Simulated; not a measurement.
System: AlNi₂, space group P-3m1 (No. 164).

Starting cell:
```yaml
crystal:
  lattice:
    - [-4.02426, 0.00000, 0.00000]
    - [-2.01213, -3.48511, 0.00000]
    - [0.00000, 0.00000, 9.94163]
  atoms:
    - { symbol: Al, position: [0.33333, 0.33333, 0.64488] }
    - { symbol: Al, position: [0.33333, 0.33333, 0.14488] }
    - { symbol: Al, position: [0.66667, 0.66667, 0.95172] }
    - { symbol: Al, position: [0.66667, 0.66667, 0.45172] }
    - { symbol: Ni, position: [0.33333, 0.33333, 0.89283] }
    - { symbol: Ni, position: [0.33333, 0.33333, 0.39283] }
    - { symbol: Ni, position: [0.66667, 0.66667, 0.70377] }
    - { symbol: Ni, position: [0.66667, 0.66667, 0.20377] }
    - { symbol: Ni, position: [0.00000, 0.00000, 0.79830] }
    - { symbol: Ni, position: [0.00000, 0.00000, 0.29830] }
    - { symbol: Ni, position: [0.00000, 0.00000, 0.54830] }
    - { symbol: Ni, position: [0.00000, 0.00000, 0.04830] }
```

Method: rigid opening of a crystal across a plane by lengthening cell vector c along the normal, one cut a cell, unrelaxed, by plane-wave density functional theory with PAW datasets, free energies less that of the undisturbed cell; scalar-relativistic. Level: PBE, no spin polarisation.

- wave cutoff: 420 eV
- k mesh: 13×13×5
- occupations: Gaussian
- smearing width: 0.15 eV
- k shift: (0, 0, 0) (mesh steps)
- start: relaxed
- height of the cut: 0 (fraction of cell vector c)

Predict the separation energy against opening. The opening takes the values −0.3, 0.0, 0.5, 1.0, 2.0, 3.0, 6.0 Å.

The energy levels off at about 4370 mJ/m², the work of separating the two rigid halves, or 2180 mJ/m² for each new face on average. The energy rises on both sides of the starting structure, which is therefore the lowest of these points. The separation energy is 837.7 mJ/m² at opening −0.3 Å and 4365.4 mJ/m² at 6.0 Å; the lowest computed point is at opening 0.0 Å (0.0 mJ/m²), and no other minimum shows. The greatest sampled traction is 26.2 GPa.

| opening (Å) | separation energy (mJ/m²) |
| --- | --- |
| −0.3 | 837.7 |
| 0.0 | 0.0 |
| 0.5 | 890.7 |
| 1.0 | 2167.5 |
| 2.0 | 3722.4 |
| 3.0 | 4225.5 |
| 6.0 | 4365.4 |

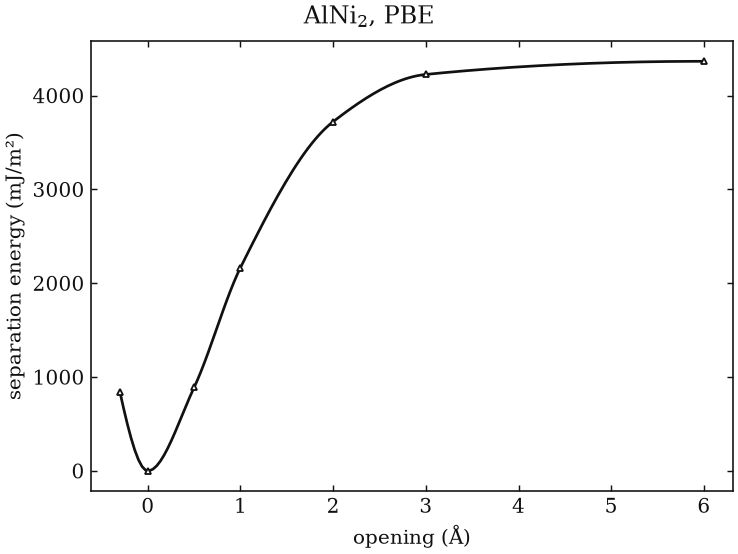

Note: no spin polarisation, a magnetic state may lie lower.

Run times: 7 of the runs behind this (PBE single point; inputs of 12 atoms) needed 21 to 42 s of wall time each (median 36 s), on 2 threads of Intel Xeon 6985P-C (Granite Rapids). Launch command: `dft run input.yaml --threads 2 --pin off --max-ram 5120MiB --backend cpu --events-out ev --progress --plain --runs-dir out`. The hosts were shared with other jobs. The program was a development build.
